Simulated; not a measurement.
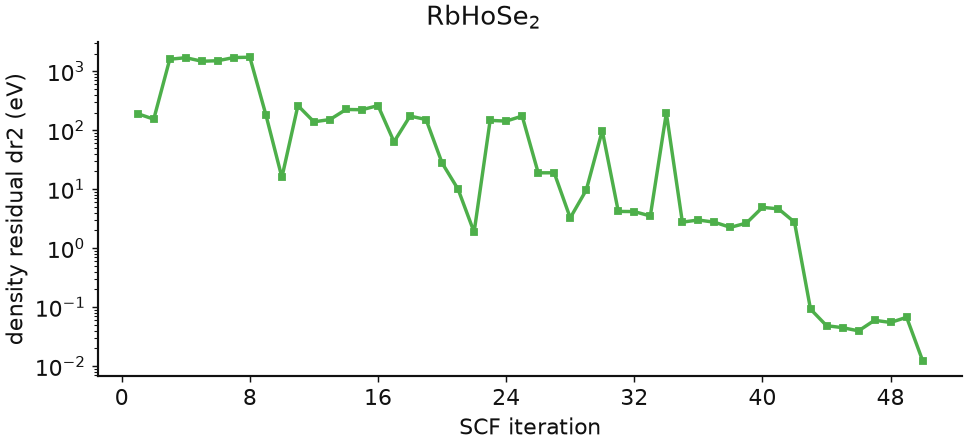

Plot: SCF iterations of a calculation: density residual dr2. RbHoSe$_{2}$ (R-3m, 4 atoms in the cell); DFT, PBE+U, PAW, plane waves, scalar-relativistic; cutoff 420 eV, 5×5×5 k-mesh, Fermi–Dirac smearing of 0.02 eV, collinear spins, U = 5.5 eV on Ho f. Setting under test: Anderson, beta 0.02, history 8, no preconditioner. dr2 is the charge part; the magnetisation has a residual of its own.

The run gave up at step 50 without converging. The residual spikes early on, up to about 1.7 × 10³ at step 8. It then comes down slowly and unevenly, and has reached only 0.012 when the run stops. The program keeps the magnetisation out of the quasi-Newton mixer until iteration 19 and then restarts the mixer with it. The residual starts near 200 and ends near 0.01 eV.

The run behind this (4 atoms in its input) lasted 29 s of wall time on 2 threads of Arm Neoverse V2, with a peak memory of 0.51 GiB. The host was shared, and the program was a development build.
